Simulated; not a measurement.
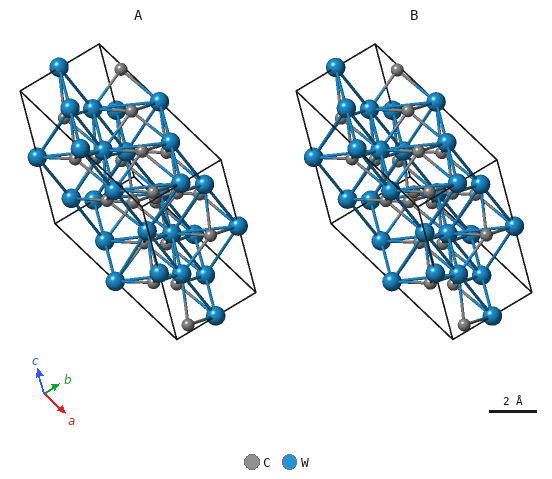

Two geometries of a defect cell of composition W15C17, drawn at one scale. One is the start of a relaxation, the other its converged end. The picture is a ball-and-stick view of the cell of the calculation (origin shifted), seen slightly off an axis.

Computed with DFT PBE, scalar-relativistic, plane waves, PAW. Settings: plane-wave cutoff 420 eV; k-point mesh 5 × 5 × 5; occupations gaussian; smearing width 0.1 eV; no spin polarisation; atoms relaxed in a fixed cell; force threshold 0.025 eV/Å; at most 45 steps.

Q: Which geometry has the lower energy?

A: Structure A is the relaxed one. Case: C on a W site (a), charge +0, atoms relaxed at the host's cell. A C atom moves most: 0.86 Å along [1 1 0]. By element the largest moves are C 0.86 Å, W 0.11 Å. The cell doesn't change. Some distances before and after: C–W 2.922 → 2.212 Å, W–W 2.847 → 2.934 Å, W–W 2.922 → 2.849 Å, C–W 2.207 → 2.135 Å. New near contacts form, among them: C–W (2.92 → 2.21 Å). Bond angles that change, for instance: W–C–W 135.1° → 140.8°, W–C–W 82.9° → 86.6°, W–C–W 135.1° → 131.4°. The energy falls by 1.805 eV per cell of the calculation in 9 geometry steps. The largest force component goes from 1.2 to 0.019 eV/Å.

Limits of the set-up: the periodic images lie only 7.6 Å apart, so the values are limited by the cell's size.

The PBE relaxation behind this (32 atoms in its input) took 4.6 min on 4 threads of Intel Xeon 6975P-C (Granite Rapids), with a peak memory of 2.2 GiB. Command: `dft run input.yaml --threads 4 --pin off --max-ram 10240MiB --backend cpu --events-out ev --progress --plain --runs-dir out`. The machine was shared, so the time is rough. The program was a development build.
